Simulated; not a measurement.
Input file:

```
crystal:
  lattice:
    - [0.0, -9.0766373443, 0.0]
    - [9.0766373443, 0.0, 0.0]
    - [-4.5383186722, 4.5383186722, 6.430710872]
  atoms:
    - { symbol: Al, position: [0.5, 0.0, 0.0] }
    - { symbol: Al, position: [0.0, 0.0, 0.0] }
    - { symbol: Al, position: [0.5, 0.5, 0.0] }
    - { symbol: Al, position: [0.0, 0.5, 0.0] }
    - { symbol: Sn, position: [0.5, 0.5, 0.5], spin: 0.2 }
    - { symbol: In, position: [0.0, 0.5, 0.5] }
    - { symbol: In, position: [0.5, 0.0, 0.5] }
    - { symbol: In, position: [0.0, 0.0, 0.5] }
    - { symbol: Sb, position: [0.3661932669, 0.6161932669, 0.2323865338], spin: 0.2 }
    - { symbol: Sb, position: [0.8661932669, 0.6161932669, 0.2323865338] }
    - { symbol: Sb, position: [0.3661932669, 0.1161932669, 0.2323865338], spin: 0.2 }
    - { symbol: Sb, position: [0.8661932669, 0.1161932669, 0.2323865338] }
    - { symbol: Sb, position: [0.8838067331, 0.6338067331, 0.7676134662], spin: 0.2 }
    - { symbol: Sb, position: [0.3838067331, 0.6338067331, 0.7676134662], spin: 0.2 }
    - { symbol: Sb, position: [0.8838067331, 0.1338067331, 0.7676134662] }
    - { symbol: Sb, position: [0.3838067331, 0.1338067331, 0.7676134662] }
  host:
    lattice:
      - [4.5383186722, 0.0, 0.0]
      - [0.0, 4.5383186722, 0.0]
      - [0.0, 0.0, 6.430710872]
    atoms:
      - { symbol: Al, position: [0.0, 0.0, 0.0] }
      - { symbol: In, position: [0.5, 0.5, 0.5] }
      - { symbol: Sb, position: [0.0, 0.5, 0.2323865338] }
      - { symbol: Sb, position: [0.5, 0.0, 0.7676134662] }
basis:
  ecutwfc: 420
  xc_grid: 2
kpoints:
  mp_grid: { grid: [3, 3, 3], shift: [0.0, 0.0, 0.0] }
hamiltonian:
  xc: pbe
scf:
  occupations: { method: gaussian, width: 0.02 }
output:
  forces: true
  stress: false
  eigenvalues: true
  populations: true
  charged_corrections:
    defect_position: [0.5, 0.5, 0.5]
    epsilon: [[18.0148, 0.0, 0.0], [0.0, 18.0148, 0.0], [0.0, 0.0, 16.9512]]
  write_density: true
  write_potential: true
  elf: true
  volumetric_format: npy
magnetization:
  spin_polarized: true
relax:
  adjacent_minimum: "off"
  f_tol: 0.025
  max_steps: 45
```

Run with:

```sh
dft run input.yaml --threads 4 --pin off --max-ram 8192MiB --backend cpu --events-out ev --progress --plain --runs-dir out
```

The fields are those of the relaxed geometry.

The program warned that a starting moment wasn't kept; spin-polarised, but the moments vanished.

These are results of DFT PBE, scalar-relativistic, plane waves, PAW, not measurements.

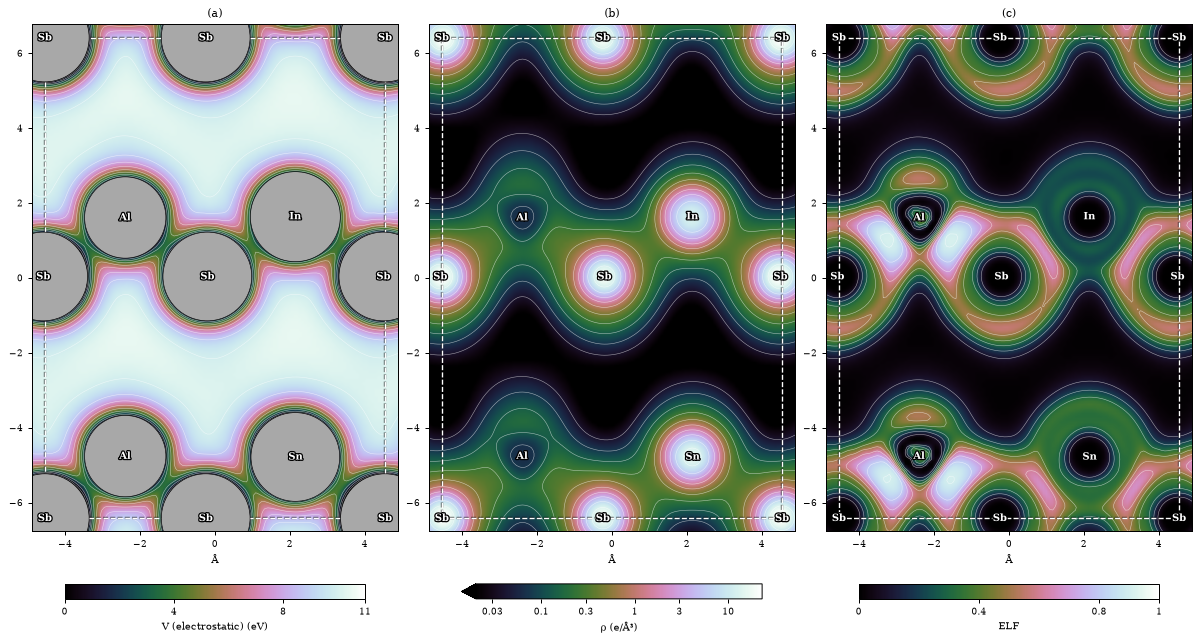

Al4In3SnSb8 (cell with a defect). (a) electrostatic potential (local pseudopotential plus Hartree) felt by an electron; (b) valence charge density (pseudo); (c) electron localisation function on the (110) plane of the calculation cell. Grey discs cover the atomic cores in the potential map.

In a PAW calculation such maps are meaningful between the atoms, not at the nuclei.

What do the fields say about this system?

The section cuts through Al, Sn, In and Sb sites. Al–Sb (2.70 Å): the density is about 0.39 e/Å³ at the midpoint; the ELF peaks at about 0.90 between the atoms. In–Sb (2.84 Å): ρ at the midpoint is about 0.35 e/Å³; the ELF peaks at about 0.65 between the atoms. Sn–Sb (2.90 Å): ρ is about 0.34 e/Å³ halfway; the ELF peaks at about 0.65 between the atoms. Between the atoms the lowest density in this plane is 0.009 e/Å³. Outside the cores the potential energy rises away from the atoms and is highest about 2.6 Å from the nearest atoms; its zero is arbitrary.

Cost: the PBE relaxation behind this (16 atoms in its input) took 86 s on 4 threads of Arm Neoverse V2, with a peak memory of 1.8 GiB. The machine was shared with other jobs. The program was a development build.
